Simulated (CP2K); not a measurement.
**Energy of HfB$_{2}$ along an even scaling of the cell**

System: HfB$_{2}$ (P6/mmm, 3 atoms in the cell).
Method: Kohn-Sham DFT of a periodic cell, PBE, GTH-PBE with UZH-TZVP basis, no spin polarisation (CP2K 2026.2).

The 6 runs differ only in the geometry, by an even scaling of the cell at fixed fractional positions. The structure derives from an entry of the Crystallography Open Database.

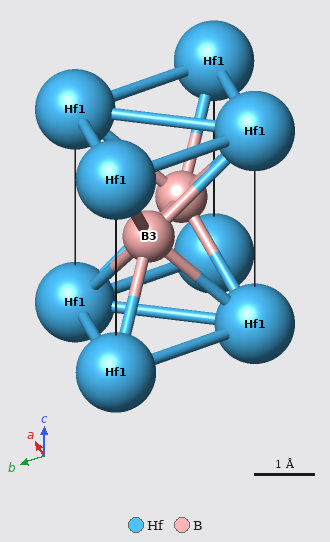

Figure 1. The structure of run 4 (ball-and-stick view of the cell of the calculation, seen at an oblique angle; atoms are numbered from 1 in the order of the input).

## Input of run 4
```
&GLOBAL
  PROJECT hfb2_eos
  RUN_TYPE ENERGY_FORCE
  PRINT_LEVEL LOW
&END GLOBAL
&FORCE_EVAL
  METHOD QS
  STRESS_TENSOR ANALYTICAL
  &DFT
    BASIS_SET_FILE_NAME BASIS_MOLOPT_UZH
    POTENTIAL_FILE_NAME POTENTIAL_UZH
    WFN_RESTART_FILE_NAME previous-RESTART.kp
    &MGRID
      CUTOFF 450
      REL_CUTOFF 60
      NGRIDS 5
    &END MGRID
    &QS
      METHOD GPW
      EPS_DEFAULT 1.0E-10
    &END QS
    &KPOINTS
      SCHEME MONKHORST-PACK 10 10 8
      GAMMA_CENTERED T
      SYMMETRY T
      SYMMETRY_BACKEND SPGLIB
    &END KPOINTS
    &SCF
      SCF_GUESS RESTART
      EPS_SCF 1.0E-6
      MAX_SCF 100
      ADDED_MOS 15
      CHOLESKY OFF
      EPS_EIGVAL 1.0E-7
      &DIAGONALIZATION ON
        ALGORITHM STANDARD
      &END DIAGONALIZATION
      &MIXING ON
        METHOD BROYDEN_MIXING
        ALPHA 0.4
        BETA 1.5
        NBUFFER 8
      &END MIXING
      &SMEAR ON
        METHOD FERMI_DIRAC
        ELECTRONIC_TEMPERATURE [K] 580.226
      &END SMEAR
    &END SCF
    &XC
      &XC_FUNCTIONAL PBE
      &END XC_FUNCTIONAL
    &END XC
    &PRINT
      &KPOINTS ON
      &END KPOINTS
      &MULLIKEN ON
      &END MULLIKEN
      &MO ON
        ENERGIES T
        OCCUPATION_NUMBERS T
        &EACH
          QS_SCF 0
        &END EACH
        ADD_LAST NUMERIC
      &END MO
    &END PRINT
  &END DFT
  &SUBSYS
    &CELL
      A 3.1607953080 0.0000000000 0.0000000000
      B -1.5803976540 2.7373290329 0.0000000000
      C 0.0000000000 0.0000000000 3.5030470293
      PERIODIC XYZ
    &END CELL
    &COORD
      SCALED
      Hf  0.0000000000 0.0000000000 0.0000000000
      B   0.6666666667 0.3333333333 0.5000000000
      B   0.3333333333 0.6666666667 0.5000000000
    &END COORD
    &KIND Hf
      BASIS_SET TZVP-MOLOPT-PBE-GTH-q12
      POTENTIAL GTH-PBE-q12
    &END KIND
    &KIND B
      BASIS_SET TZVP-MOLOPT-PBE-GTH-q3
      POTENTIAL GTH-PBE-q3
    &END KIND
    &PRINT
      &ATOMIC_COORDINATES ON
      &END ATOMIC_COORDINATES
      &CELL ON
      &END CELL
    &END PRINT
  &END SUBSYS
  &PRINT
    &FORCES ON
    &END FORCES
    &STRESS_TENSOR ON
    &END STRESS_TENSOR
  &END PRINT
&END FORCE_EVAL
```

Command:
```bash
OMP_NUM_THREADS=1 cp2k.psmp -i hfb2_eos.inp -o hfb2_eos.out
```

Run 5 differs from it as follows:
```diff
-      A 3.1607953080 0.0000000000 0.0000000000
-      B -1.5803976540 2.7373290329 0.0000000000
-      C 0.0000000000 0.0000000000 3.5030470293
+      A 3.1813205280 0.0000000000 0.0000000000
+      B -1.5906602640 2.7551043948 0.0000000000
+      C 0.0000000000 0.0000000000 3.5257947253
```

## Results, with one run withheld

| run | volume per atom (Å³) | free energy per atom, from the lowest run given (meV) | pressure (GPa) |
| --- | --- | --- | --- |
| 1 | 9.311 | 27.10 | 17.22 |
| 2 | 9.509 | 9.81 | 10.86 |
| 3 | 9.707 | 0.00 | 5.09 |
| 4 | 10.103 | 0.20 | −4.90 |
| 5 | 10.301 | ? | ? |
| 6 | 10.499 | 22.82 | −13.13 |

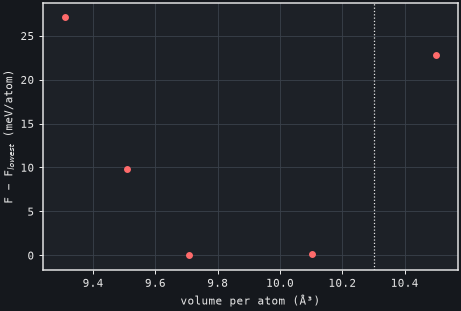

Figure 2. Free energy per atom of the runs given; the dotted line marks run 5.

Estimate the energy of run 5 from the others.

A cubic polynomial in V^(−2/3) (the Birch–Murnaghan form), fitted to the 5 runs given, misses them by at most 0.01 meV per atom. With x = V^(−2/3) − 0.21821 Å⁻², it reads F = −2.3605 + 960.08 x + 3.6909e+05 x² − 96526 x³ (meV per atom). At run 5 it gives 8.97 meV per atom, and the run itself gives 8.97. The slope of the fit gives a pressure −dF/dV of −9.22 GPa there, and the run prints −9.21 GPa. The fit has its minimum at 9.899 Å³ per atom, where V d²F/dV² gives 250 GPa. Cell shape and fractional positions are held, so this is the stiffness under even scaling; the relaxed bulk modulus wasn't computed.

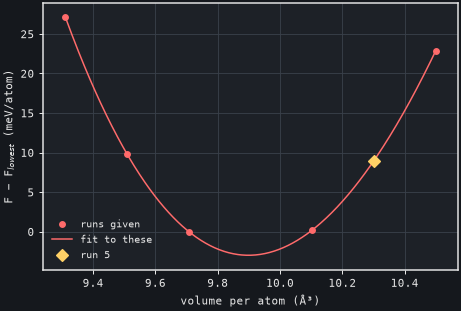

Figure 3. The fit and the withheld run.

## Some lines of the output (run 5)
```
[...]
  Total energy:                                               -55.07276196887027
  Total energy (extrapolated to T->0):                        -55.07271344064446
 MO| E(Fermi):            0.436217 a.u.         11.870063 eV
 MO| Band gap:            0.248515 a.u.          6.762438 eV
 MO| Band gap:            0.201857 a.u.          5.492811 eV
 MO| Band gap:            0.110346 a.u.          3.002660 eV
 MO| Band gap:            0.266665 a.u.          7.256318 eV
 MO| Band gap:            0.267233 a.u.          7.271791 eV
 MO| Band gap:            0.215096 a.u.          5.853058 eV
 MO| Band gap:            0.154004 a.u.          4.190659 eV
 MO| Band gap:            0.275699 a.u.          7.502149 eV
 MO| Band gap:            0.206210 a.u.          5.611260 eV
 MO| Band gap:            0.170280 a.u.          4.633558 eV
 MO| Band gap:            0.117684 a.u.          3.202349 eV
```

Notes: Spin–orbit coupling is left out, which matters for Hf.

Time and hardware: 6 timed runs behind this (PBE single point; inputs of 3 atoms) needed 84 s to 1.9 min of wall time each (median 1.7 min), on one thread of Arm Neoverse V2. The hosts were shared, so the times are rough.
